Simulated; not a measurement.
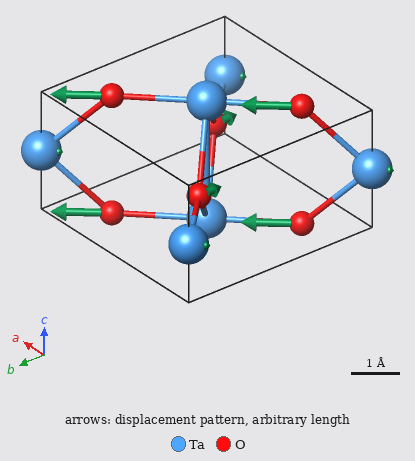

One vibrational mode of crystalline TaO₂ at the zone centre. The green arrows give the relative displacements of the atoms. Style: ball-and-stick. Shown: the cell of the calculation, from a free direction.

Theory: DFT PBE, scalar-relativistic, plane waves, PAW.

Input file:
```yaml
crystal:
  lattice:
    - [4.9874484622, 0.0, 0.0]
    - [0.0, 4.9874484622, 0.0]
    - [0.0, 0.0, 2.8907829637]
  atoms:
    - { symbol: Ta, position: [0.0, 0.0, 0.5] }
    - { symbol: Ta, position: [0.5, 0.5, 0.0] }
    - { symbol: O, position: [0.7128056648, 0.2871943352, 0.5] }
    - { symbol: O, position: [0.2871943352, 0.7128056648, 0.5] }
    - { symbol: O, position: [0.2128056648, 0.2128056648, 0.0] }
    - { symbol: O, position: [0.7871943352, 0.7871943352, 0.0] }
basis:
  ecutwfc: 420
kpoints:
  mp_grid: { grid: [8, 8, 14] }
hamiltonian:
  xc: pbe
scf:
  occupations: { method: fermi_dirac, width: 0.15 }
output:
  eigenvalues: true
phonons:
  method: dfpt
  eigenvectors: true
```

Run as
```bash
dft run input.yaml --threads 1 --pin off --max-ram 2560MiB --backend cpu --events-out ev --progress --plain --runs-dir out
```

The frequencies depend somewhat on the k-mesh and the smearing.

### Describe the mode and give its frequency.

This is the E_u mode (doubly degenerate; one member of the set is drawn) at 70.0 meV, optical level 10 of 11, counted from below, infrared-active by symmetry. Of the bonds it mainly stretches O–Ta, some lengthening while others shorten; the kinetic energy is shared as O 94 %, Ta 6 %. In this calculation the crystal has no gap, so free carriers would screen its infrared response.

Time and hardware: a run of the PBE phonon calculation behind this took 6.7 min on one thread of Intel Xeon Platinum 8259CL (Skylake/Cascade Lake), with a peak memory of 1.9 GiB. The host was shared, so the time is rough. The program was a development build.
